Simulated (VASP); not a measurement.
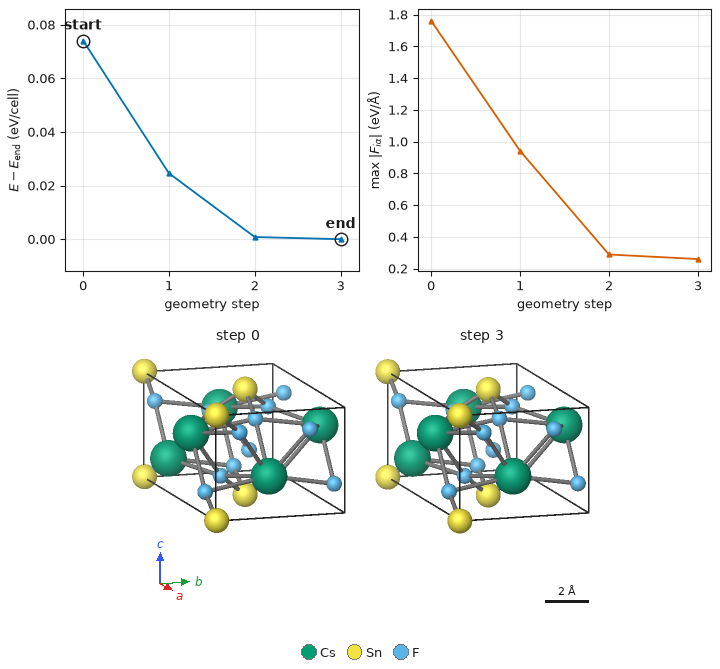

First and last geometry of a relaxation of crystalline Cs2SnF6 (set up in P1), with the history of the run. The picture is a ball-and-stick view of the conventional cell (2 times the calculation's cell), seen slightly off an axis. Lengths and directions refer to the drawn axes.

The run lets the atoms move in a fixed cell, from a rattled start.

Method: VASP, Kohn-Sham DFT of a periodic cell, PBEsol with D4, VASP PAW PBE potentials, hard.

Input
```python
from ase.calculators.vasp import Vasp
from ase.io import read
from ase.optimize import FIRE

atoms = read('Cs2SnF6.cif', primitive_cell=True, subtrans_included=False)
calc = Vasp(
    directory='calc',
    xc='pbesol',
    pp='PBE',
    setups={'base': 'minimal', 'Sn': '_d', 'F': '_h'},
    prec='Accurate',
    encut=900,
    ediff=1e-06,
    ismear=-1,
    sigma=0.02,
    lreal=False,
    lasph=True,
    nelm=100,
    algo='Normal',
    isif=2,
    lwave=False,
    lcharg=False,
    ivdw=13,
    kpts=[6, 5, 5],
    gamma=True,
)
atoms.calc = calc
opt = FIRE(atoms, trajectory='relax.traj')
converged = opt.run(fmax=0.01, steps=40)
print('converged:', converged)

print('energy (eV):', atoms.get_potential_energy())
print('free energy (eV):', atoms.get_potential_energy(force_consistent=True))
print('forces (eV/A):')
print(atoms.get_forces())
print('stress (eV/A^3, Voigt):', atoms.get_stress())
print('Fermi level (eV):', calc.get_fermi_level())
print('cell (A, degrees):', atoms.cell.cellpar())
print('volume (A^3):', atoms.get_volume())
print('scaled positions:')
print(atoms.get_scaled_positions())
```

Run as
```bash
python run.py
```

Q: Did the run converge, and what did it change?

A: The run was cut off at its time limit before it had confirmed the relaxation, so the last structure need not be the relaxed one. Over 3 geometry steps the energy falls by 74.1 meV per cell of the calculation. The largest force component goes from 1.8 to 0.26 eV/Å. The atom that moves furthest is the Sn atom (0.048 Å roughly along [1 −3 −2]). By element the largest moves are Sn 0.048 Å, F 0.026 Å, Cs 0.004 Å. The lattice vectors keep their values. Some distances before and after: F–Sn 1.933 → 1.994 Å, F–Sn 2.046 → 2.001 Å, F–Sn 2.025 → 1.980 Å, F–Sn 1.972 → 2.008 Å. The space group stays P1 (No. 1).

The VASP run behind this (9 atoms in its input, 2 SCF iterations) was stopped at its time limit after 50 min of wall time on one MPI rank of AMD EPYC 9R45 (Zen 5). The host was shared, so the time is rough.
